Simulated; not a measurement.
# Calculations on Rh

### Relaxation

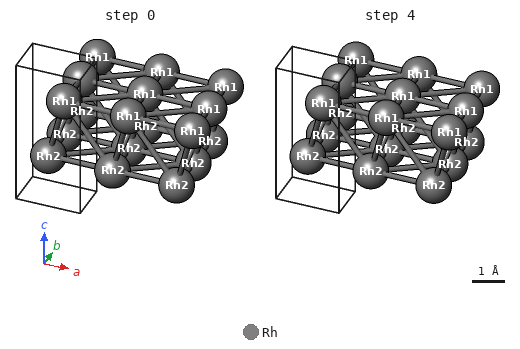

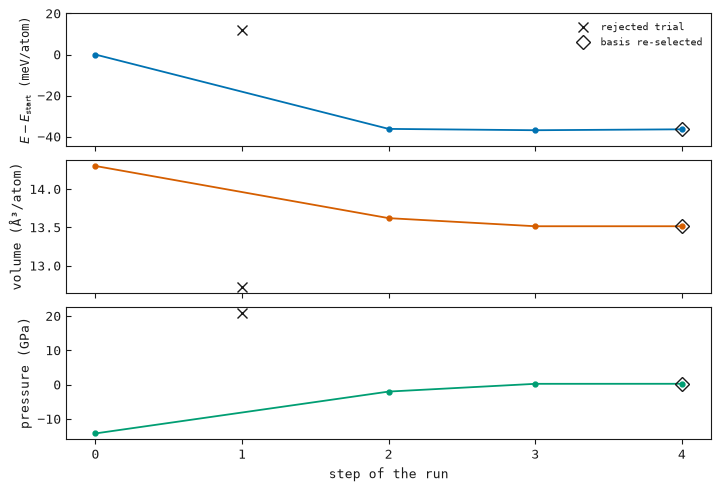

First and last geometry of a relaxation of a crystal of Rh (set up in P6_3/mmc) (coarse preliminary run), with the history of the run. Style: ball-and-stick. Shown: the cell of the calculation, repeated 3 × 3 × 1 with one cell outlined, slightly off an axis.

Computed with DFT PBEsol, scalar-relativistic, plane waves, PAW. Set-up: plane-wave cutoff 420 eV; k-point mesh 12 × 12 × 4; occupations gaussian; smearing width 0.1 eV; no spin polarisation; cell and atoms relaxed; force threshold 0.05 eV/Å; at most 80 steps.

> Did the run converge, and what did it change?

It converged. Over 2 accepted moves (4 points after the start) the energy falls by 36.4 meV per atom. All forces vanish by symmetry, so only the cell relaxes. Pressure: −14.20 GPa at the start and 0.27 GPa at the end. The line search rejected the trial step at point 1 of the run, counted from 0. At 1 point the geometry stayed and the basis and grid were re-selected for the new cell (energy shift of 0.4 meV per atom at most each time). No atom moves by more than 0.005 Å relative to the cell. The volume changes by −5.5 %, with a = b 2.731 → 2.682 Å (−1.8 %), c 4.428 → 4.338 Å (−2.0 %). Some distances before and after: Rh1–Rh2 2.718 → 2.665 Å, Rh1–Rh1 2.731 → 2.682 Å. The space group stays P6_3/mmc (No. 194).

### Relaxation

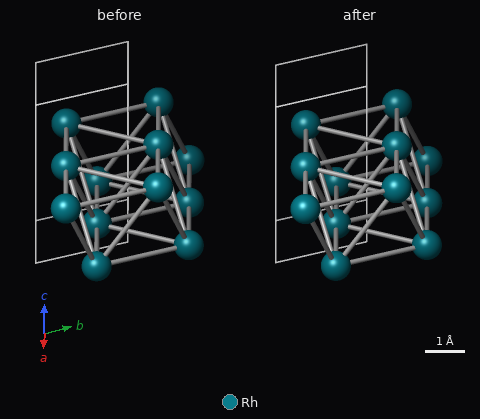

The structure of solid Rh (set up in P6_3/mmc) (coarse preliminary run) before (left) and after (right) a relaxation, at one scale.

The picture is a ball-and-stick view of the cell of the calculation, repeated 3 × 2 × 1 with one cell outlined, seen from a free direction.

Computed with DFT r2SCAN, scalar-relativistic, plane waves, PAW.

The input:
```yaml
crystal:
  lattice:
    - [2.7309790422, 0.0, 0.0]
    - [-1.3654895211, 2.3650972278, 0.0]
    - [0.0, 0.0, 4.428489]
  atoms:
    - { symbol: Rh, position: [0.66666667, 0.33333333, 0.75] }
    - { symbol: Rh, position: [0.33333333, 0.66666667, 0.25] }
basis:
  ecutwfc: 500
kpoints:
  mp_grid: { grid: [12, 12, 4] }
hamiltonian:
  xc: r2scan
scf:
  occupations: { method: gaussian, width: 0.1 }
output:
  forces: true
  stress: true
  eigenvalues: true
relax:
  adjacent_minimum: "off"
  f_tol: 0.05
  max_steps: 80
  cell: { stress_tol: 0.5 }
```

Command:
```bash
dft run input.yaml --threads 2 --pin off --max-ram 5120MiB --backend cpu --events-out ev --progress --plain --runs-dir out
```

Q: Describe what moved and what it gained.

A: Over 2 accepted moves (4 points after the start) the energy falls by 37.6 meV per cell of the calculation. All forces vanish by symmetry, so only the cell relaxes. Pressure: −10.19 GPa at the start and 0.08 GPa at the end. The line search rejected the trial step at point 1 of the run, counted from 0. At 1 point the geometry stayed and the basis and grid were re-selected for the new cell (energy shift of 0.2 meV per cell of the calculation at most each time). The atoms keep their places relative to the cell (all moves are under 0.005 Å). The volume changes by −4.0 %, with a = b 2.731 → 2.698 Å (−1.2 %), c 4.428 → 4.359 Å (−1.6 %). Near-neighbour distances that change, for instance: Rh1–Rh2 2.718 → 2.679 Å, Rh1–Rh1 2.731 → 2.698 Å. The space group stays P6_3/mmc (No. 194).

### Scan

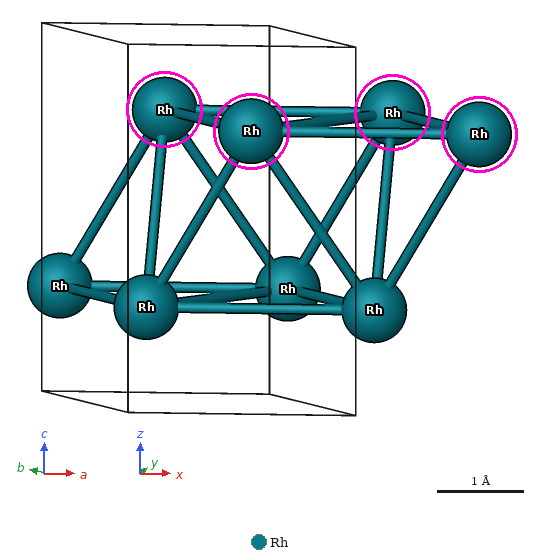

Solid Rh (P6_3/mmc): Rh1 (one in each cell of 2 atoms) is moved over the plane of the Cartesian directions x and z, all else fixed. The picture shows the reference cell. The ringed atoms are those of the scanned coordinate. Style: ball-and-stick. Shown: the cell of the calculation, repeated 2 × 2 × 1 with one cell outlined, nearly along the normal of the scanned plane.

Computed with DFT r2SCAN, scalar-relativistic, plane waves, PAW. Settings: plane-wave cutoff 500 eV; k-point mesh 24 × 24 × 14; occupations gaussian; smearing width 0.15 eV; no spin polarisation. Energies (free energies at the smearing named) are counted from the relaxed crystal.

The input:
```yaml
crystal:
  lattice:
    - [2.703643185, 0.0, 0.0]
    - [-1.3518215925, 2.3414236809, 0.0]
    - [0.0, 0.0, 4.3486172186]
  atoms:
    - { symbol: Rh, position: [0.6666666667, 0.3333333333, 0.75] }
    - { symbol: Rh, position: [0.3333333333, 0.6666666667, 0.25] }
basis:
  ecutwfc: 500
kpoints:
  mp_grid: { grid: [24, 24, 14] }
hamiltonian:
  xc: r2scan
scf:
  occupations: { method: gaussian, width: 0.15 }
output:
  forces: true
  stress: true
  eigenvalues: true
```

Command:
```bash
dft run input.yaml --threads 2 --pin off --max-ram 5120MiB --backend cpu --events-out ev --progress --plain --runs-dir out
```

**Predict the energy profile on a grid with rows −0.30, −0.15, 0.00, 0.15, 0.30 and columns −0.30, −0.15, 0.00, 0.15, 0.30 (displacement along x (Å); displacement along z (Å)).**

Rows: displacement along x (Å); columns: displacement along z (Å); values in meV/cell.

|  | −0.30 | −0.15 | 0.00 | 0.15 | 0.30 |
| --- | --- | --- | --- | --- | --- |
| −0.30 | 789 | 320 | 170 | 320 | 789 |
| −0.15 | 590 | 179 | 46 | 179 | 590 |
| 0.00 | 522 | 127 | 0 | 127 | 522 |
| 0.15 | 590 | 179 | 46 | 179 | 590 |
| 0.30 | 789 | 320 | 170 | 320 | 789 |

In pairs of (displacement along x (Å); displacement along z (Å)): the lowest computed point lies at (0.00, 0.00) (0 meV/cell), the highest at (−0.30, −0.30), (−0.30, 0.30), (0.30, 0.30), (0.30, −0.30) (789 meV/cell).  Over the ranges scanned the energy rises more along the second axis, the displacement along z.

As a map, interpolated between the computed points (dots):

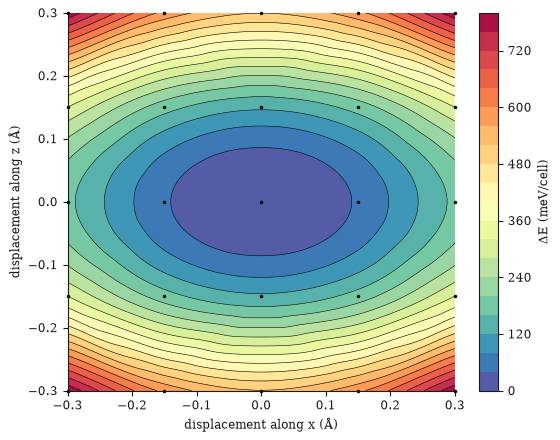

Cost: 8 of the runs behind this (r2SCAN single point; inputs of 2 atoms) took 11 to 78 s of wall time each (median 46 s), on 2 threads of Intel Xeon 6975P-C (Granite Rapids). The hosts were shared with other jobs. The program was a development build.
